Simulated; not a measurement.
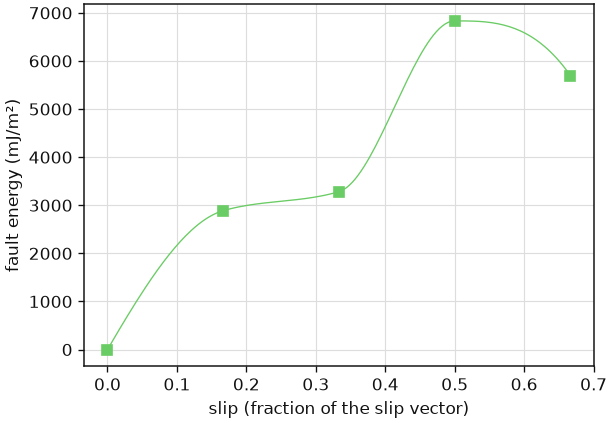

The picture above shows the fault energy against slip for TiO₂, space group P3_121 (No. 152).

Structure:
```
CELL_PARAMETERS angstrom
-2.79425 -4.83978 0.00000
2.79425 -4.83978 0.00000
0.00000 0.00000 12.20125
ATOMIC_POSITIONS crystal
Ti 0.53493 0.46507 0.80357
Ti 0.53493 0.46507 0.30357
Ti 0.00000 0.53493 0.97023
Ti 0.00000 0.53493 0.47023
Ti 0.46507 0.00000 0.63690
Ti 0.46507 0.00000 0.13690
O 0.57998 0.14641 0.74403
O 0.57998 0.14641 0.24403
O 0.27362 0.57998 0.91070
O 0.27362 0.57998 0.41070
O 0.14641 0.27362 0.07737
O 0.14641 0.27362 0.57737
O 0.72638 0.85359 0.02977
O 0.72638 0.85359 0.52977
O 0.85359 0.42002 0.86310
O 0.85359 0.42002 0.36310
O 0.42002 0.72638 0.69643
O 0.42002 0.72638 0.19643
```

How it was computed, with an electronic-structure code: rigid slide of a crystal across a plane by tilting cell vector c, one fault a cell, unrelaxed, by plane-wave density functional theory with PAW datasets, free energies less that of the undisturbed cell; scalar-relativistic. Level: r2SCAN+U, no spin polarisation.

- wave cutoff: 500 eV
- k mesh: 5×5×2
- occupations: Gaussian
- smearing width: 0.05 eV
- k shift: (0, 0, 0) (mesh steps)
- start: relaxed
- height of the cut: 0 (fraction of cell vector c)
- slip vector: (1, 1) (multiples of cell vectors a and b)

From this curve and the settings, what does the calculation give for the shear traction and gap on the k mesh at the same points?

The shear traction goes from −0.01 GPa at slip 0.0000 to −4.08 GPa at 0.6667, not monotonically, with a high of 29.29 GPa at 0.1667 and a low of −16.91 GPa at 0.3333. The gap on the k mesh stays open and runs from 4.465 eV at slip 0.0000 to 0.749 eV at 0.6667.

```csv
slip (fraction of the slip vector),shear traction (GPa),gap on the k mesh (eV)
0.0000,-0.01,4.465
0.1667,29.29,1.741
0.3333,-16.91,1.565
0.5000,1.50,2.680
0.6667,-4.08,0.749
```

Note: atoms far too close at some points of the scan; odd k mesh can miss points on the zone edge.

Run times: 5 of the runs behind this (r2SCAN+U single point; inputs of 18 atoms) needed 35 s to 2.5 min of wall time each (median 1.7 min), on 2 threads of Intel Xeon Platinum 8259CL (Skylake/Cascade Lake). Launch command: `dft run input.yaml --threads 2 --pin off --max-ram 5120MiB --backend cpu --events-out ev --progress --plain --runs-dir out`. The hosts were shared, so the times are rough. The program was a development build.
